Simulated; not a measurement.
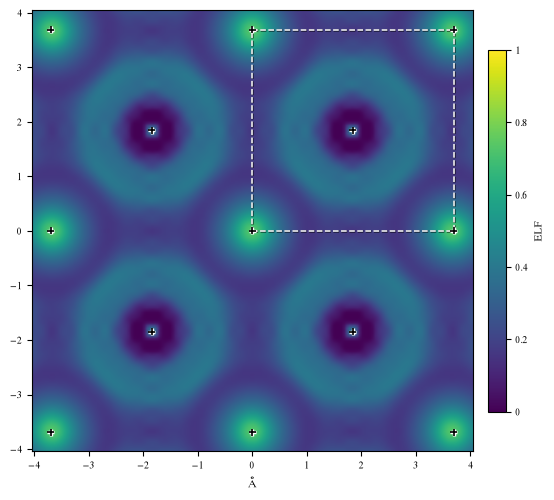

The electron localisation function on a plane through atoms (crosses mark nuclei in the plane).

Method: DFT PBE, scalar-relativistic, plane waves, PAW.

Candidates:
A. In2Pt, a = 6.48 Å, b = 6.48 Å, c = 6.48 Å, α = 90.00°, β = 90.00°, γ = 90.00°. Space group Fm-3m.
B. Ni3Ge, a = 3.69 Å, b = 3.69 Å, c = 3.69 Å, α = 90.00°, β = 90.00°, γ = 90.00°. Space group Pm-3m; a structure from a database of computed crystals, not necessarily the ambient phase; changed on purpose from its base cell (volume × 1.10); computed pressure about −14 GPa in this cell; computed without spin polarisation.
C. TaN, a = 2.95 Å, b = 2.95 Å, c = 2.90 Å, α = 90.00°, β = 90.00°, γ = 120.00°. Space group P-6m2.

> Which system is this?

Candidate B: Ni3Ge on the (001) plane of the conventional cell, which holds Ni and Ge. Ni–Ge (2.61 Å): the ELF is about 0.35 at the midpoint.

Wall time of the runs: PBE single point (2 runs, 2 to 4 atoms), 16 to 37 s each; PBE cell relaxation (3 atoms), 37 s. They ran on one thread of Arm Neoverse V1 or Arm Neoverse V2. Each time covers all that its run computed. The hosts were shared, and the program was a development build.
